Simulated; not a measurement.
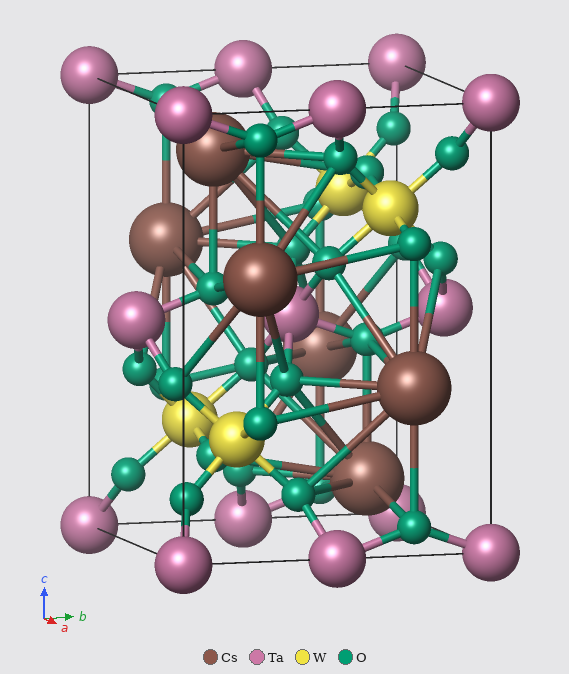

Structure drawing (ball-and-stick), viewed slightly off an axis. The frame is the conventional unit cell; atoms at its boundary are shown with their periodic copies.

Cell constants: a = 7.310 Å, b = 7.375 Å, c = 10.402 Å, α = 90.00°, β = 90.00°, γ = 90.00°.

Sticks join Cs–O up to 4.03 Å, O–Ta up to 2.50 Å, O–W up to 2.39 Å (cut-off distances).

The composition is CsTaWO$_{6}$.

Question: Which of the Bravais lattices applies?

Answer: Body-centred orthorhombic.

Question: Describe the environment of the W atoms.

Answer: Six O in an octahedral arrangement at about 1.9 Å. Some metal-metal contacts may not be counted.

Question: What extended units do the bonds make?

Answer: The bonds build a three-dimensional framework.

It goes back to a structure listed in the Materials Project. Earlier steps of the study may have refined or changed the cell and positions. The program was used for an electronic-structure calculation on it.

Cost: the PBE0 single point behind this (18 atoms in its input) took 3.8 min of wall time on one NVIDIA H100 GPU, with 4 threads of AMD EPYC 7R13 (Zen 3). The host was shared with other jobs. The program was a development build.
